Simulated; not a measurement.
# Run report: Ta12CoN12, geometry relaxation (part 1 of 4)

The run: geometry relaxation of Ta12CoN12 (slab, 25 atoms in the cell). Method and program: DFT PBE+D3(BJ), scalar-relativistic, plane waves, PAW, spin-polarised.

The structure derives from an entry of the Crystallography Open Database. The input holds or restrains some coordinates. Forces given for the steps count only the free coordinates. It belongs to a series of runs on one base structure; here: Co put at a hollow Ta-N site.

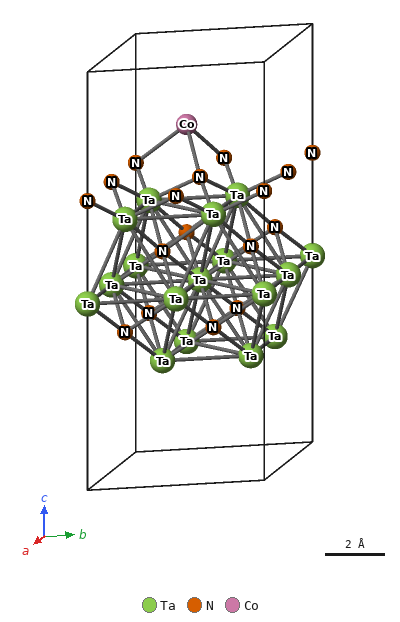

*The structure as given in the input (ball-and-stick view of the cell of the calculation, with the vacuum cut short, seen slightly off an axis). An atom can appear more than once, as a periodic image.*

## Input
```yaml
crystal:
  lattice:
    - [6.2014901195, 0.0, 0.0]
    - [-3.1007450597, 5.3706479848, 0.0]
    - [0.0, 0.0, 25.329369349]
  atoms:
    - { symbol: Ta, position: [0.1666666667, 0.3333333333, 0.3355788248] }
    - { symbol: Ta, position: [0.1666666667, 0.8333333333, 0.3355788248] }
    - { symbol: Ta, position: [0.6666666667, 0.3333333333, 0.3355788248] }
    - { symbol: Ta, position: [0.6666666667, 0.8333333333, 0.3355788248] }
    - { symbol: "N", position: [0.3333333333, 0.1666666667, 0.3855553502] }
    - { symbol: "N", position: [0.3333333333, 0.6666666667, 0.3855553502] }
    - { symbol: "N", position: [0.8333333333, 0.1666666667, 0.3855553502] }
    - { symbol: "N", position: [0.8333333333, 0.6666666667, 0.3855553502] }
    - { symbol: Ta, position: [0.5, 0.5, 0.4355318756] }
    - { symbol: Ta, position: [0.5, 0.0, 0.4355318756] }
    - { symbol: Ta, position: [0.0, 0.5, 0.4355318756] }
    - { symbol: Ta, position: [0.0, 0.0, 0.4355318756] }
    - { symbol: "N", position: [0.6666666667, 0.3333333333, 0.4856782665] }
    - { symbol: "N", position: [0.6666666667, 0.8333333333, 0.4856782665] }
    - { symbol: "N", position: [0.1666666667, 0.3333333333, 0.4856782665] }
    - { symbol: "N", position: [0.1666666667, 0.8333333333, 0.4856782665] }
    - { symbol: Ta, position: [0.8333333333, 0.6666666667, 0.5405669973] }
    - { symbol: Ta, position: [0.8333333333, 0.1666666667, 0.5405669973] }
    - { symbol: Ta, position: [0.3333333333, 0.6666666667, 0.5405669973] }
    - { symbol: Ta, position: [0.3333333333, 0.1666666667, 0.5405669973] }
    - { symbol: "N", position: [0.0, 0.5, 0.5768615863] }
    - { symbol: "N", position: [0.0, 0.0, 0.5768615863] }
    - { symbol: "N", position: [0.5, 0.5, 0.5768615863] }
    - { symbol: "N", position: [0.5, 0.0, 0.5768615863] }
    - { symbol: Co, position: [0.1666666667, 0.3333333333, 0.6337125872], spin: 3.0 }
basis:
  ecutwfc: 420
kpoints:
  mp_grid: { grid: [6, 6, 1] }
hamiltonian:
  xc: pbe
  dispersion: d3bj
scf:
  occupations: { method: gaussian, width: 0.1 }
output:
  forces: true
  eigenvalues: true
  populations: true
magnetization:
  spin_polarized: true
relax:
  adjacent_minimum: "off"
  f_tol: 0.03
  max_steps: 70
  constraints: [{ sites: [0, 1, 2, 3, 4, 5, 6, 7, 8, 9, 10, 11] }]
efield:
  axis: 3
  dipole_correction: true
  ramp_width: 0.04
```

Command:
```bash
dft run input.yaml --threads 4 --pin off --max-ram 10240MiB --backend cpu --events-out ev --progress --plain --runs-dir out
```

## The program's output
```
Engine: dft, x86_64-unknown-linux-gnu
Pseudopotentials: kind: paw
Pseudopotential: Ta, paw, valence charge 13, recommended cutoff 420 eV (normal), Ta.paw
Pseudopotential: N, paw, valence charge 5, recommended cutoff 420 eV (normal), N.paw
Pseudopotential: Co, paw, valence charge 17, recommended cutoff 420 eV (normal), Co.paw
Functional definition: PBE
  parameter kappa = 0.804
  parameter beta = 0.06672455060314922
  exchange = pbe_x(kappa = kappa, mu = beta*pi^2/3)
  correlation = pbe_c(beta = beta)
Crystal: 25 atoms, lattice volume = 843.620 Å³
Basis set: ecut = 420 eV, 16519 PW (Γ), exchange–correlation on 90×90×360 points (8 copies of the dense FFT grid, shifted against one another)
Bands: 143, of which v1, the nominal top of the filled ones, is band 117 counted from 1 (116 counted from 0)
Symmetry: 6 space group operations
k-points: 7 of 36 (time reversal used)
Non-local potential: Ta, projectors of the file, l = 0: 3, l = 1: 2, l = 2: 2, l = 3: 1
Non-local potential: N, projectors of the file, l = 0: 2, l = 1: 2, l = 2: 1
Non-local potential: Co, projectors of the file, l = 0: 3, l = 1: 2, l = 2: 3, l = 3: 1
PAW form: soft (Blöchl's): semilocal exchange-correlation on the pseudo side does not see the compensation charge
PAW one-centre angular grid: Ta, 590 points (default); XC on 64 Gauss nodes
PAW one-centre angular grid: N, 110 points (default); XC on 64 Gauss nodes
PAW one-centre angular grid: Co, 590 points (default); XC on 64 Gauss nodes
Initial density: superposition of atomic densities (neutral atoms: chi_scale 0, normalization atom)
Starting moments: Σ|m| = 3 μB on 1 of 25 sites
Initial wavefunctions: pseudopotential atomic-orbital guess
Functional: x = pbe(κ = 0.804, μ = 0.2195149727645171), c = pbe(β = 0.06672455060314922)
SCF iter   1: F=—  HF=-128964.087920 eV  |F-HF|=—  |Δ(HF+E_count)|=         —  Δρ=4.81e-2 (↑4.77e-2 ↓4.81e-2)  dr2=1.12e2  dr2_m=1.56e-1  M=2.840 μB ∫|m|=3.131 μB  β_m=1.00  ethr=3.10e-3  p=-0.000 e·Å  D=-1.48e-6 V/Å  ΔV_dip=0.00 eV  dr2_dipole=1.52e0  V_vac-E_F(+/−)=6.32/6.32 eV  ⟨swp⟩=9.5  Hψ=10600  notcnv=0
Mixer restart at iter 1: flushing history
efield: sawtooth ramp at fractional position 0.9646 (placed from the atoms, in the widest stretch of the axis that holds none; the zero of the levels goes with the place), width 0.0400; the density the first Hamiltonian is built on has a dipole p = -0.000 e·Å; the dipole correction subtracts the counter field D = -1.48e-6 V/Å, which shifts the + side's vacuum level by +0.00 eV against the − side's; the planar-averaged density in the ramp window peaks in size at 2.1e-6 e/Å³
preconditioner: auto → LDOS  [metal: Δε(μ)=0.032 eV  Ē_g=9.903 eV  σ=0.100 eV  W_gap=0.18  n_scr=148 (ndim 8)  ℏωp=14.5 eV  f_vac=0.588  D(μ)=15.26/eV (n_scr^D=80)]
spin=Collinear: LDOS preconditioning applied to the charge; magnetization (m = ρ↑ − ρ↓) channel mixes plain (no charge-response kernel on spin).
SCF iter   2: F=—  HF=-128945.009792 eV  |F-HF|=—  |Δ(HF+E_count)|=    1.91e1  Δρ=2.54e-2 (↑2.54e-2 ↓2.44e-2)  dr2=3.17e1  dr2_m=1.05e-1  M=2.772 μB ∫|m|=3.073 μB  β_m=0.45  ethr=3.10e-3  p=0.281 e·Å  D=6.02e-2 V/Å  ΔV_dip=-1.52 eV  dr2_dipole=3.96e-1  V_vac-E_F(+/−)=4.47/6.00 eV  ⟨swp⟩=4.3  Hψ=4490  notcnv=0  defer=231
density mixer auto → msr1: a metal under ldos (density of states about μ 1.45 of a free-electron gas's, 148 screened modes)
SCF iter   3: F=—  HF=-128938.980429 eV  |F-HF|=—  |Δ(HF+E_count)|=    6.03e0  Δρ=9.65e-3 (↑9.65e-3 ↓9.31e-3)  dr2=3.17e0  dr2_m=3.06e-1  M=2.817 μB ∫|m|=3.029 μB  β_m=0.66  ethr=3.10e-3  p=0.489 e·Å  D=1.05e-1 V/Å  ΔV_dip=-2.66 eV  dr2_dipole=1.08e0  V_vac-E_F(+/−)=2.78/5.44 eV  ⟨swp⟩=4.6  Hψ=4398  notcnv=0  defer=243
SCF iter   4: F=—  HF=-128939.000083 eV  |F-HF|=—  |Δ(HF+E_count)|=   1.97e-2  Δρ=8.04e-3 (↑2.92e-3 ↓8.04e-3)  dr2=6.79e-1  dr2_m=1.12e-1  M=2.539 μB ∫|m|=2.723 μB  β_m=0.80  ethr=1.36e-3  p=0.392 e·Å  D=8.40e-2 V/Å  ΔV_dip=-2.13 eV  dr2_dipole=4.09e-4  V_vac-E_F(+/−)=3.10/5.22 eV  ⟨swp⟩=3.5  Hψ=2732  notcnv=0  defer=236
SCF iter   5: F=—  HF=-128939.130240 eV  |F-HF|=—  |Δ(HF+E_count)|=   1.30e-1  Δρ=4.20e-3 (↑4.20e-3 ↓1.42e-3)  dr2=2.30e-1  dr2_m=1.99e-2  M=2.547 μB ∫|m|=2.745 μB  β_m=0.78  ethr=2.91e-4  p=0.368 e·Å  D=7.89e-2 V/Å  ΔV_dip=-2.00 eV  dr2_dipole=2.53e-2  V_vac-E_F(+/−)=3.11/5.11 eV  ⟨swp⟩=3.4  Hψ=4029  notcnv=0  defer=238
SCF iter   6: F=—  HF=-128939.096110 eV  |F-HF|=—  |Δ(HF+E_count)|=         —  Δρ=2.16e-3 (↑4.90e-4 ↓2.16e-3)  dr2=3.01e-2  dr2_m=1.10e-2  M=2.384 μB ∫|m|=2.562 μB  β_m=0.78  ethr=9.86e-5  p=0.328 e·Å  D=7.03e-2 V/Å  ΔV_dip=-1.78 eV  dr2_dipole=9.23e-4  V_vac-E_F(+/−)=3.27/5.05 eV  ⟨swp⟩=2.7  Hψ=4151  notcnv=0  defer=243
SCF iter   7: F=—  HF=-128939.102447 eV  |F-HF|=—  |Δ(HF+E_count)|=   6.34e-3  Δρ=5.38e-4 (↑2.33e-4 ↓5.38e-4)  dr2=1.57e-3  dr2_m=8.30e-4  M=2.355 μB ∫|m|=2.523 μB  β_m=0.89  ethr=1.29e-5  p=0.311 e·Å  D=6.66e-2 V/Å  ΔV_dip=-1.69 eV  dr2_dipole=2.10e-5  V_vac-E_F(+/−)=3.33/5.02 eV  ⟨swp⟩=3.0  Hψ=3794  notcnv=0  defer=243
SCF iter   8: F=—  HF=-128939.104202 eV  |F-HF|=—  |Δ(HF+E_count)|=   1.75e-3  Δρ=1.26e-4 (↑1.26e-4 ↓9.98e-5)  dr2=7.82e-4  dr2_m=6.56e-5  M=2.345 μB ∫|m|=2.500 μB  β_m=0.94  ethr=6.74e-7  p=0.304 e·Å  D=6.53e-2 V/Å  ΔV_dip=-1.65 eV  dr2_dipole=2.57e-4  V_vac-E_F(+/−)=3.36/5.01 eV  ⟨swp⟩=3.4  Hψ=3971  notcnv=0  defer=242
SCF iter   9: F=—  HF=-128939.104516 eV  |F-HF|=—  |Δ(HF+E_count)|=   3.14e-4  Δρ=9.02e-5 (↑9.02e-5 ↓5.51e-5)  dr2=7.99e-4  dr2_m=1.78e-5  M=2.342 μB ∫|m|=2.492 μB  β_m=0.89  ethr=3.36e-7  p=0.303 e·Å  D=6.51e-2 V/Å  ΔV_dip=-1.65 eV  dr2_dipole=3.51e-4  V_vac-E_F(+/−)=3.36/5.01 eV  ⟨swp⟩=3.0  Hψ=3372  notcnv=0  defer=242
SCF iter  10: F=—  HF=-128939.104550 eV  |F-HF|=—  |Δ(HF+E_count)|=   3.47e-5  Δρ=4.57e-5 (↑4.57e-5 ↓4.03e-5)  dr2=5.51e-4  dr2_m=1.87e-6  M=2.340 μB ∫|m|=2.486 μB  β_m=0.79  ethr=3.36e-7  p=0.304 e·Å  D=6.52e-2 V/Å  ΔV_dip=-1.65 eV  dr2_dipole=2.62e-4  V_vac-E_F(+/−)=3.35/5.01 eV  ⟨swp⟩=2.5  Hψ=2672  notcnv=0  defer=242
SCF iter  11: F=—  HF=-128939.104492 eV  |F-HF|=—  |Δ(HF+E_count)|=   5.81e-5  Δρ=2.68e-5 (↑2.68e-5 ↓2.61e-5)  dr2=5.28e-5  dr2_m=4.02e-6  M=2.340 μB ∫|m|=2.485 μB  β_m=0.84  ethr=2.37e-7  p=0.307 e·Å  D=6.58e-2 V/Å  ΔV_dip=-1.67 eV  dr2_dipole=2.13e-5  V_vac-E_F(+/−)=3.34/5.01 eV  ⟨swp⟩=2.3  Hψ=2207  notcnv=0  defer=242
SCF iter  12: F=—  HF=-128939.104490 eV  |F-HF|=—  |Δ(HF+E_count)|=   2.50e-6  Δρ=4.68e-5 (↑1.85e-5 ↓4.68e-5)  dr2=3.45e-5  dr2_m=2.08e-6  M=2.341 μB ∫|m|=2.486 μB  β_m=0.86  ethr=2.27e-8  p=0.308 e·Å  D=6.61e-2 V/Å  ΔV_dip=-1.68 eV  dr2_dipole=3.39e-6  V_vac-E_F(+/−)=3.33/5.01 eV  ⟨swp⟩=3.0  Hψ=3807  notcnv=0  defer=242
SCF iter  13: F=-128939.104494 eV  HF=-128939.104493 eV  |F-HF|=5.99e-7  |Δ(HF+E_count)|=   3.24e-6  Δρ=4.45e-6 (↑2.63e-6 ↓4.45e-6)  dr2=3.55e-7  dr2_m=4.06e-8  M=2.339 μB ∫|m|=2.485 μB  ethr=9.66e-9  p=0.308 e·Å  D=6.61e-2 V/Å  ΔV_dip=-1.68 eV  dr2_dipole=3.68e-10  V_vac-E_F(+/−)=3.33/5.01 eV  ⟨swp⟩=18.9  Hψ=12133  notcnv=0
SCF 1 converged in 13 iterations: F = -128939.104494 eV  dr2 = 3.55e-7
  greatest PAW one-centre occupation: 1.004 electrons in one spin orbital (limit 2), on the Co atom at site 24 (counted from 0), in its partial waves of l = 1
relax step   1: F+E_penalty+E_count = -128939.10449368 eV  Δ(F+E_penalty+E_count) = +0.000e0 eV  max|allowed force component| = 2.641e0 eV/Å  Δτ_max = 0.0000 Å  (13 SCF iters, dr2 threshold 2.25e-5 eV, accepted)
Initial density: handed on by an earlier stage of this run
Starting moments: Σ|m| = 3 μB on 1 of 25 sites; this step starts from the density that it was given
Initial wavefunctions: those handed on with the density
iter 1 solved again at ethr=1.98e-4 eV; its pass at ethr=3.10e-3 eV (dr2=4.61e-1 eV) is discarded
SCF iter   1: F=—  HF=-128939.554453 eV  |F-HF|=—  |Δ(HF+E_count)|=         —  Δρ=1.19e-2 (↑6.83e-3 ↓1.19e-2)  dr2=4.65e-1  dr2_m=4.94e-1  M=2.417 μB ∫|m|=2.550 μB  β_m=1.00  ethr=1.98e-4  p=0.308 e·Å  D=6.61e-2 V/Å  ΔV_dip=-1.68 eV  dr2_dipole=3.30e-3  V_vac-E_F(+/−)=3.34/5.02 eV  ⟨swp⟩=2.1  Hψ=7938  notcnv=0  defer=160
efield: sawtooth ramp at fractional position 0.9646 (handed on by an earlier solve), width 0.0400; the density the first Hamiltonian is built on has a dipole p = 0.308 e·Å; the dipole correction subtracts the counter field D = 6.61e-2 V/Å, which shifts the + side's vacuum level by -1.68 eV against the − side's; the planar-averaged density in the ramp window peaks in size at 3.0e-6 e/Å³
preconditioner: auto → LDOS  [metal: Δε(μ)=0.011 eV  Ē_g=8.421 eV  σ=0.100 eV  W_gap=0.06  n_scr=148 (ndim 8)  ℏωp=14.5 eV  f_vac=0.604  D(μ)=17.34/eV (n_scr^D=92)]
spin=Collinear: LDOS preconditioning applied to the charge; magnetization (m = ρ↑ − ρ↓) channel mixes plain (no charge-response kernel on spin).
SCF iter   2: F=—  HF=-128939.882601 eV  |F-HF|=—  |Δ(HF+E_count)|=   3.28e-1  Δρ=3.74e-3 (↑3.59e-3 ↓3.74e-3)  dr2=1.60e-1  dr2_m=2.05e-3  M=2.408 μB ∫|m|=2.555 μB  β_m=0.32  ethr=1.98e-4  p=0.312 e·Å  D=6.69e-2 V/Å  ΔV_dip=-1.69 eV  dr2_dipole=9.37e-5  V_vac-E_F(+/−)=3.32/5.02 eV  ⟨swp⟩=2.5  Hψ=3813  notcnv=0  defer=180
density mixer auto → msr1: a metal under ldos (density of states about μ 1.45 of a free-electron gas's, 148 screened modes)
SCF iter   3: F=—  HF=-128939.882514 eV  |F-HF|=—  |Δ(HF+E_count)|=   8.65e-5  Δρ=2.85e-3 (↑2.85e-3 ↓1.76e-3)  dr2=4.89e-2  dr2_m=7.47e-3  M=2.395 μB ∫|m|=2.544 μB  β_m=0.59  ethr=6.88e-5  p=0.308 e·Å  D=6.61e-2 V/Å  ΔV_dip=-1.67 eV  dr2_dipole=2.04e-4  V_vac-E_F(+/−)=3.34/5.02 eV  ⟨swp⟩=2.1  Hψ=3015  notcnv=0  defer=186
SCF iter   4: F=—  HF=-128939.898521 eV  |F-HF|=—  |Δ(HF+E_count)|=   1.60e-2  Δρ=4.94e-4 (↑4.82e-4 ↓4.94e-4)  dr2=1.95e-3  dr2_m=1.29e-3  M=2.366 μB ∫|m|=2.515 μB  β_m=0.80  ethr=2.10e-5  p=0.293 e·Å  D=6.28e-2 V/Å  ΔV_dip=-1.59 eV  dr2_dipole=6.39e-4  V_vac-E_F(+/−)=3.42/5.01 eV  ⟨swp⟩=2.5  Hψ=3726  notcnv=0  defer=189
SCF iter   5: F=—  HF=-128939.900226 eV  |F-HF|=—  |Δ(HF+E_count)|=   1.71e-3  Δρ=1.05e-4 (↑7.72e-5 ↓1.05e-4)  dr2=9.08e-5  dr2_m=2.69e-5  M=2.363 μB ∫|m|=2.514 μB  β_m=0.78  ethr=8.37e-7  p=0.283 e·Å  D=6.07e-2 V/Å  ΔV_dip=-1.54 eV  dr2_dipole=3.83e-7  V_vac-E_F(+/−)=3.48/5.01 eV  ⟨swp⟩=3.0  Hψ=3860  notcnv=0  defer=189
SCF iter   6: F=—  HF=-128939.900267 eV  |F-HF|=—  |Δ(HF+E_count)|=   4.10e-5  Δρ=4.37e-5 (↑2.67e-5 ↓4.37e-5)  dr2=3.28e-5  dr2_m=3.79e-6  M=2.363 μB ∫|m|=2.514 μB  β_m=0.82  ethr=3.90e-8  p=0.284 e·Å  D=6.09e-2 V/Å  ΔV_dip=-1.54 eV  dr2_dipole=9.25e-6  V_vac-E_F(+/−)=3.47/5.01 eV  ⟨swp⟩=3.0  Hψ=3838  notcnv=0  defer=189
SCF iter   7: F=—  HF=-128939.900284 eV  |F-HF|=—  |Δ(HF+E_count)|=   1.70e-5  Δρ=1.06e-4 (↑3.72e-5 ↓1.06e-4)  dr2=1.63e-4  dr2_m=1.11e-5  M=2.360 μB ∫|m|=2.512 μB  β_m=0.72  ethr=1.41e-8  p=0.283 e·Å  D=6.07e-2 V/Å  ΔV_dip=-1.54 eV  dr2_dipole=1.68e-5  V_vac-E_F(+/−)=3.48/5.01 eV  ⟨swp⟩=3.0  Hψ=3865  notcnv=0  defer=189
SCF iter   8: F=-128939.900275 eV  HF=-128939.900277 eV  |F-HF|=2.17e-6  |Δ(HF+E_count)|=   6.85e-6  Δρ=1.51e-5 (↑3.89e-6 ↓1.51e-5)  dr2=3.26e-6  dr2_m=4.05e-7  M=2.362 μB ∫|m|=2.514 μB  ethr=1.41e-8  p=0.283 e·Å  D=6.07e-2 V/Å  ΔV_dip=-1.54 eV  dr2_dipole=5.16e-7  V_vac-E_F(+/−)=3.48/5.01 eV  ⟨swp⟩=14.3  Hψ=9911  notcnv=0
SCF 2 converged in 8 iterations: F = -128939.900275 eV  dr2 = 3.26e-6
[... from here on the iterations of each SCF are left out, up to the last one ...]
relax step   2: F+E_penalty+E_count = -128939.90027528 eV  Δ(F+E_penalty+E_count) = -7.958e-1 eV  max|allowed force component| = 2.470e0 eV/Å  Δτ_max = 0.1948 Å  (8 SCF iters, dr2 threshold 1.00e-4 eV, accepted)
[... from here on the SCF iterations and repeated set-up lines of each step are left out, up to the last step ...]
SCF 3 converged in 8 iterations: F = -128940.398468 eV  dr2 = 5.02e-5
relax step   3: F+E_penalty+E_count = -128940.39846775 eV  Δ(F+E_penalty+E_count) = -4.982e-1 eV  max|allowed force component| = 1.589e0 eV/Å  Δτ_max = 0.1900 Å  (8 SCF iters, dr2 threshold 1.00e-4 eV, accepted)
SCF 4 converged in 10 iterations: F = -128940.790694 eV  dr2 = 1.03e-5
```

Time and hardware: the PBE+D3(BJ) relaxation behind this (25 atoms in its input) needed 7.6 min (wall time) on 4 threads of Intel Xeon Platinum 8488C (Sapphire Rapids), with a peak memory of 3.3 GiB. The host was shared with other jobs. The program was a development build.
